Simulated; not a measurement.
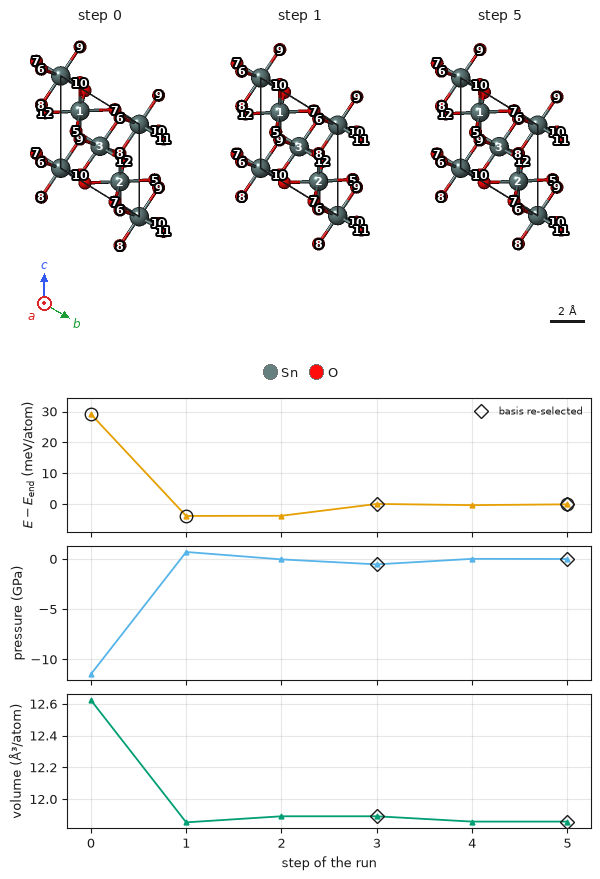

Frames of a relaxation of a crystal of SnO2 (set up in Imma) (coarse preliminary run), marked on the history of the run. Style: ball-and-stick. Shown: the cell of the calculation, along the a axis.

The calculation used DFT LDA, scalar-relativistic, plane waves, PAW. Set-up: plane-wave cutoff 420 eV; k-point mesh 4 × 4 × 4; occupations gaussian; smearing width 0.1 eV; no spin polarisation; cell and atoms relaxed; force threshold 0.05 eV/Å; at most 80 steps.

Question: What happens along the run?

Answer: The energy falls by 29.2 meV per atom in 3 accepted moves (5 points after the start). Largest force component: 0.14 eV/Å at the start, 0.0042 eV/Å at the end. Pressure: −11.47 GPa at the start and 0.00 GPa at the end. The SCF was repeated twice at an unchanged geometry on a basis and grid sized afresh for the cell, which shifted the energy by 3.8 meV per atom at most. The largest moves relative to the cell, 0.027 Å, are those of O atoms. Largest moves by element: O 0.027 Å, Sn 0.023 Å. The volume changes by −6.1 %, with a = b = c 5.820 → 5.699 Å (−2.1 %), α 112.1° → 112.0°. Near-neighbour distances that change, for instance: O–Sn 2.093 → 2.045 Å. The space group (tolerance 0.01 Å) goes from Imma (No. 74) to P4_2/mnm (No. 136). Energy changes below include the shifts from bases selected anew. From step 0 to 1: volume −6.1 %, energy −32.9 meV per atom. From step 1 to 5: O atoms move most (0.02 Å), energy +3.8 meV per atom.

```csv
step,"E − E(0), meV/atom","largest force component, eV/Å","pressure, GPa","volume, Å³/atom",note
0,0.00,0.1403,-11.47,12.624,
1,-32.94,0.0835,0.70,11.854,
2,-32.88,0.0339,-0.03,11.892,
3,-29.06,0.0343,-0.53,11.892,"same geometry, new basis"
4,-29.44,0.0039,0.02,11.859,
5,-29.18,0.0042,0.00,11.859,"same geometry, new basis"
```

Cost: a run of the LDA cell relaxation behind this (12 atoms in its input) took 50 s (wall time) on 2 threads of AMD EPYC 7R43 (Zen 3), with a peak memory of 0.55 GiB. Launch command: `dft run input.yaml --threads 2 --pin off --max-ram 5120MiB --backend cpu --events-out ev --progress --plain --runs-dir out`. The host was shared with other jobs. The program was a development build.
